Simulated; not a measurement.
Single-point calculation, with input and output: GeSi

- system: GeSi (P6₃mc, 4 atoms in the cell)
- method: DFT r2SCAN, scalar-relativistic, plane waves, PAW, no spin polarisation

The structure derives from a Materials Project entry. It belongs to a series of runs on one base structure; here: strain -0.025 along x and y, +0.050 along z, atoms carried along. Figures and captions count atoms from 1; the log counts them from 0 in places.

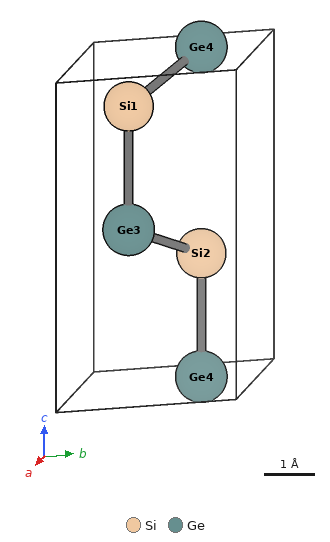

The input geometry (ball-and-stick view of the cell of the calculation, seen slightly off an axis; atoms are numbered from 1 in the order of the input). An atom can appear more than once, as a periodic image.

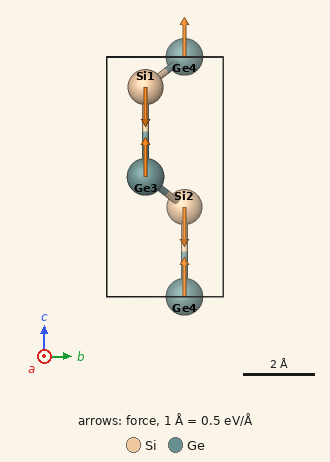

Forces on the atoms as orange arrows (ball-and-stick view of the cell of the calculation, along the a axis; atoms are numbered from 1 in the order of the input). The largest act on Ge3, Ge4 (0.57 eV/Å); Si1, Si2 (0.57 eV/Å). The geometry is not a stationary point of this energy.

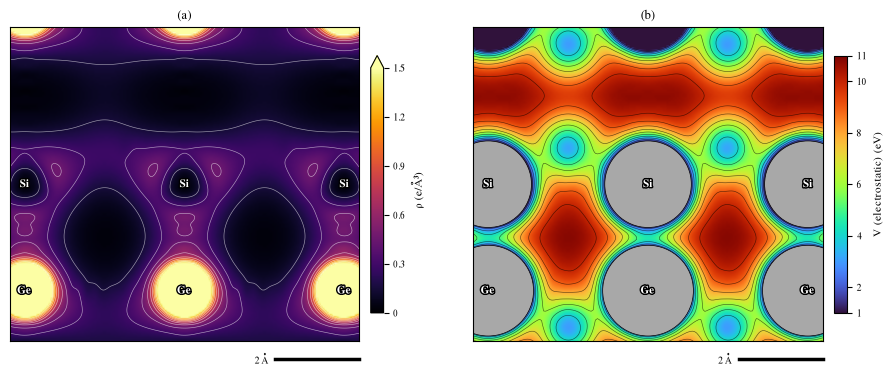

(a) valence charge density (pseudo); (b) electrostatic potential energy of an electron on the (010) plane of the conventional cell. Grey discs, where drawn, cover atomic cores. Atoms in the plane: Si and Ge. Si–Ge (2.53 Å): the density is about 0.44 e/Å³ at the midpoint. Away from the nuclei the density in this plane falls to 0.02 e/Å³ at its lowest. Outside the cores the potential energy rises away from the atoms and is highest about 2.3 Å from the nearest atoms; outside the discs it spans about 10 eV, and its zero is arbitrary. The plotted fields are those of the smooth pseudo-waves, so they aren't physical inside the PAW spheres.

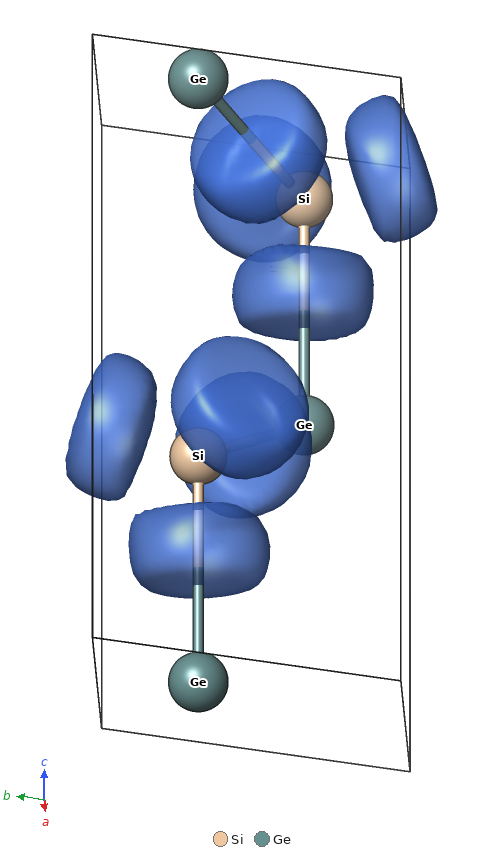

Isosurface of the ELF at 0.7 (blue), seen at an oblique angle. Only the valence region is drawn (cores and ρ < 0.01 e/Å³ removed). Sticks mark near contacts. The outline is the cell set on symmetry axes. The ELF exceeds this value in eight regions between bonded Ge–Si atoms (shared pairs), counted in one cell of 4 atoms. Along the contacts the grid gives the following. Si–Ge (2.53 Å): the ELF is about 0.90 at the midpoint.

These pictures come from the run below.

The input
```yaml
crystal:
  lattice:
    - [3.8068400161, 0.0, 0.0]
    - [-1.9034200081, 3.2968201621, 0.0]
    - [0.0, 0.0, 6.77332215]
  atoms:
    - { symbol: Si, position: [0.6666666667, 0.3333333333, 0.874607] }
    - { symbol: Si, position: [0.3333333333, 0.6666666667, 0.374607] }
    - { symbol: Ge, position: [0.6666666667, 0.3333333333, 0.500392] }
    - { symbol: Ge, position: [0.3333333333, 0.6666666667, 0.000392] }
basis:
  ecutwfc: 500
kpoints:
  mp_grid: { grid: [12, 12, 4] }
hamiltonian:
  xc: r2scan
scf:
  occupations: { method: gaussian, width: 0.05 }
output:
  forces: true
  stress: true
  eigenvalues: true
  write_density: true
  write_potential: true
  elf: true
  volumetric_format: npy
```

Command:
```bash
dft run input.yaml --threads 1 --pin off --max-ram 2560MiB --backend cpu --events-out ev --progress --plain --runs-dir out
```

The program's output
```
Engine: dft, x86_64-unknown-linux-gnu
Pseudopotentials: kind: paw
Pseudopotential: Si, paw, valence charge 4, recommended cutoff 500 eV (meta_gga), Si.paw
Pseudopotential: Ge, paw, valence charge 14, recommended cutoff 500 eV (meta_gga), Ge.paw
Functional definition: r2SCAN
  parameter k0 = 0.174
  parameter k1 = 0.065
  parameter a1 = 4.9479
  exchange = r2scan_x(k0 = k0, k1 = k1, a1 = a1)
  correlation = r2scan_c
Crystal: 4 atoms, lattice volume = 85.008 Å³
Basis set: ecut = 500 eV, 2107 PW (Γ), exchange–correlation on 120×120×200 points (64 copies of the dense FFT grid, shifted against one another)
Bands: 22, of which v1, the nominal top of the filled ones, is band 18 counted from 1 (17 counted from 0)
Symmetry: 12 space group operations
Space group: P63mc (ITA 186), of the structure as read, at distance tolerance 4.4e-5 Å
k-points: 57 of 576 (time reversal used)
Non-local potential: Si, projectors of the file, l = 0: 2, l = 1: 2, l = 2: 2
Non-local potential: Ge, projectors of the file, l = 0: 2, l = 1: 2, l = 2: 3, l = 3: 1
PAW form: soft (Blöchl's): semilocal exchange-correlation on the pseudo side does not see the compensation charge
PAW frozen core: Si, regenerated for the run's functional (the file was generated under x = pbe(κ = 0.804, μ = 0.2195149727645171), c = pbe(β = 0.06672455060314922))
PAW frozen core: Ge, regenerated for the run's functional (the file was generated under x = pbe(κ = 0.804, μ = 0.2195149727645171), c = pbe(β = 0.06672455060314922))
PAW one-centre angular grid: Si, 302 points (default); XC on 160 Gauss nodes
PAW one-centre angular grid: Ge, 590 points (default); XC on 160 Gauss nodes
Initial density: superposition of atomic densities (neutral atoms: chi_scale 0, normalization atom), corrected by the library's trained network
Initial wavefunctions: pseudopotential atomic-orbital guess
Functional: x = r2scan, c = r2scan; τ floored in thin density (d = 2e-4 eV/Å³)
SCF iter   1: F=—  HF=-9883.618531 eV  |F-HF|=—  |Δ(HF+E_count)|=         —  Δρ=5.83e-3  dr2=2.76e-2  dr2_τ=1.67e-2  ethr=1.77e-3  ⟨swp⟩=6.0  Hψ=6039  notcnv=0
preconditioner: auto → Resta (q_TF=auto, 2.364 Å⁻¹)  ε∞=4.5  [insulator: Δε(μ)=0.703 eV  Ē_g=8.594 eV  σ=0.050 eV  W_gap=1.00  n_scr=22 (ndim 8)  ℏωp=16.1 eV  f_vac=0.006  D(μ)=0.00/eV (n_scr^D=0)  ε∞_Penn≈4.5]
SCF iter   2: F=—  HF=-9883.637644 eV  |F-HF|=—  |Δ(HF+E_count)|=   1.91e-2  Δρ=2.30e-3  dr2=4.23e-3  dr2_τ=4.53e-5  ethr=7.68e-5  ⟨swp⟩=2.0  Hψ=2964  notcnv=0
SCF iter   3: F=—  HF=-9883.636846 eV  |F-HF|=—  |Δ(HF+E_count)|=   7.97e-4  Δρ=1.44e-3  dr2=1.42e-3  dr2_τ=1.12e-5  ethr=1.18e-5  ⟨swp⟩=3.0  Hψ=2418  notcnv=0
SCF iter   4: F=—  HF=-9883.636654 eV  |F-HF|=—  |Δ(HF+E_count)|=   1.93e-4  Δρ=1.98e-4  dr2=2.83e-5  dr2_τ=2.01e-7  ethr=3.93e-6  ⟨swp⟩=2.0  Hψ=1600  notcnv=0
SCF iter   5: F=—  HF=-9883.636658 eV  |F-HF|=—  |Δ(HF+E_count)|=   3.92e-6  Δρ=4.44e-5  dr2=2.33e-6  dr2_τ=1.50e-8  ethr=7.85e-8  ⟨swp⟩=2.0  Hψ=2172  notcnv=0
SCF iter   6: F=-9883.636658 eV  HF=-9883.636658 eV  |F-HF|=2.18e-8  |Δ(HF+E_count)|=   3.83e-7  Δρ=8.95e-6  dr2=8.54e-8  dr2_τ=1.71e-9  ethr=2.78e-10  ⟨swp⟩=7.6  Hψ=9123  notcnv=0
SCF 1 converged in 6 iterations: F = -9883.636658 eV  dr2 = 8.54e-8
  greatest PAW one-centre occupation: 0.998 electrons in one spin orbital (limit 2), on the Ge atom at site 3 (counted from 0), in its partial waves of l = 2
SCF converged after 6 iterations
Free energy (F): -9883.636658 eV
Harris-Foulkes:  -9883.636658 eV  (|F-HF|=2.18e-8)
Internal energy: -9883.636658 eV  (E = F + TS)
E sigma→0 (E₀):  -9883.636658 eV
Fermi energy:    7.968341 eV
--- Per-component energies (eV) ---
  E_band       = -322.268568
  E_kinetic    = 303.447058
  E_local      = -5308.227995  (includes V_loc(G=0)·N_el)
  E_nonlocal   = 890.776463
  E_hartree    = 2336.909015
  E_xc         = -241.538618
  E_vxc        = -235.760481  (∫ρ·V_xc dr)
  E_paw        = -5107.938535  (= ΣΔE_a)
  E_vpaw       = -657.835990  (= ΣTr[D̂ρ^β])
  E_aug_tail   = 0.000042  (compensation charges beyond the density's cutoff)
  E_vtau       = 11.529614  (kinetic-family band-sum trace: ∫τ·v_τ [+ j·A + Jᵃ·Aᵃ] dr)
  E_ewald      = -2754.739690
  E_core_change = -2.324397  (= ΣΔE_core)
  E_smearing   = -0.000000  (= −TS)
  E_closure    = 0.000000  (closes the sum)
  Σ components = -9883.636658   (vs F -9883.636658, Δ=0.00e0)
--- Forces (eV/Å), atoms counted from 1 ---
  atom   1  Si    -0.00000000     0.00000000    -0.57053690
  atom   2  Si     0.00000000    -0.00000000    -0.57053690
  atom   3  Ge     0.00000000     0.00000000     0.57055201
  atom   4  Ge    -0.00000000    -0.00000000     0.57055201
  max |Σ_I F_I| component: 3.02e-5 eV/Å
--- Stress (GPa, compression-positive) ---
        5.793104      -0.000000       0.000000
       -0.000000       5.793104       0.000000
        0.000000       0.000000      -8.906026
  P = ⅓ Tr σ = 0.8934 GPa (8.934 kbar)
--- Band table (eV; the first three rows and the last of 57) ---
  k-point 0: bands = ["-17.5594", "-17.5585", "-17.5585", "-17.5582", "-17.5556", "-17.5556", "-17.5247", "-17.5247", "-17.5223", "-17.5223", "-5.6267", "-3.8453", "-0.0095", "6.3384", "6.3384", "7.1099", "7.6202", "7.6202", "8.4000", "9.2148", "10.2645", "10.2645"]
  k-point 1: bands = ["-17.5592", "-17.5584", "-17.5581", "-17.5581", "-17.5561", "-17.5561", "-17.5243", "-17.5243", "-17.5227", "-17.5227", "-5.4521", "-4.2608", "0.7905", "4.9688", "6.4783", "6.4783", "7.3568", "7.3568", "9.3795", "10.3042", "10.5488", "10.5488"]
  k-point 2: bands = ["-17.5588", "-17.5588", "-17.5571", "-17.5571", "-17.5571", "-17.5571", "-17.5235", "-17.5235", "-17.5235", "-17.5235", "-4.9541", "-4.9541", "2.6246", "2.6246", "6.8635", "6.8635", "6.8635", "6.8635", "9.8385", "9.8385", "11.1712", "11.1712"]
  k-point 56: bands = ["-17.5619", "-17.5619", "-17.5533", "-17.5533", "-17.5478", "-17.5478", "-17.5217", "-17.5217", "-17.5209", "-17.5209", "-2.0457", "-2.0457", "-0.5270", "-0.5270", "2.8266", "2.8266", "5.2105", "5.2105", "8.8846", "8.8846", "11.2772", "11.2772"]
```

Key numbers

```json
{"quantity": "outcome", "value": "converged"}
{"quantity": "space group (tolerance 0.01 Å)", "value": "P6₃mc (186)"}
{"quantity": "electrons treated", "value": "36"}
{"quantity": "free energy", "value": "−9883.6367 eV"}
{"quantity": "Fermi energy", "value": "7.968 eV"}
{"quantity": "gap on the k-point mesh", "value": "0.70 eV"}
{"quantity": "pressure", "value": "0.89 GPa"}
{"quantity": "largest force (length of the vector)", "value": "0.571 eV/Å"}
{"quantity": "hardware", "value": "1 thread of Intel Xeon (Granite Rapids), 32 GiB of memory available, shared host"}
{"quantity": "wall time", "value": "13 s"}
{"quantity": "peak memory", "value": "0.54 GiB"}
```
